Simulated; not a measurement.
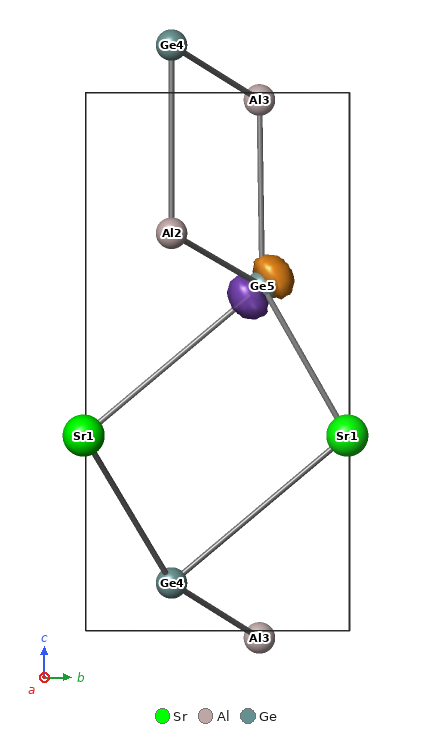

SrAl2Ge2: one atom of the 5-atom cell (and its periodic copies) was moved a little. Density after less density before, orange at +2 and purple at −2 e/Å³, seen along the a axis; cell a = 4.23 Å, b = 4.23 Å, c = 7.47 Å, α = 90.00°, β = 90.00°, γ = 120.00°. The lobes lie largely inside the PAW sphere, where the density is a smoothed one.

Space group P-3m1. The cell comes from a database of computed structures, not from a measurement.

Level of theory: DFT r2SCAN, scalar-relativistic, plane waves, PAW.

Find the displaced atom and its direction.

Ge5 moved towards the orange lobe, up and to the right in the picture. In the run the shift was 0.05 Å roughly along [0 2 1] in the axes of the cell drawn.

How much does the computed force on the atom change?

The force on it changes by 0.38 eV/Å along the move, against it: a stiffness of about 7.5 eV/Å² for this sublattice shift.

Run times: 4 min (moved atom) and 69 s (base cell), on 2 threads of Arm Neoverse N1, with other jobs on the host.
